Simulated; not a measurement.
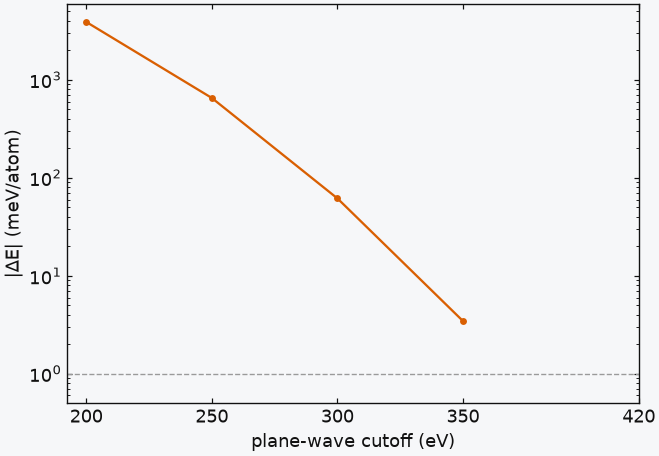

Scan of the plane-wave cutoff (density cutoff scaled with it).
Hf₂S (P1, 6 atoms in the cell); the program, DFT PBE, scalar-relativistic, plane waves, PAW; 10×10×4 k-mesh, Gaussian smearing of 0.1 eV.
ΔE is the free energy less its value at the largest setting, 420 eV.
Dashed lines or grey bands mark the tolerance: 1 meV/atom.
The atoms sit off their equilibrium sites.

Question: What is enough for the free energy to 1 meV/atom?

Answer: The free energy at the last setting but one, 350 eV, is still more than 1 meV/atom from the largest setting's value, so the scan doesn't show it converged. It is off by 3900 meV/atom at 200 eV, 62 meV/atom at 300 eV and 3.5 meV/atom at 350 eV (always above it). The smaller bases give higher energies, which fall towards the limit as the basis grows.

Timing: 5 timed runs behind this (PBE single point; inputs of 6 atoms) took 58 s to 2.8 min of wall time each (median 92 s), on one thread of Intel Xeon Platinum 8259CL (Skylake/Cascade Lake). The hosts were shared with other jobs. The program was a development build.
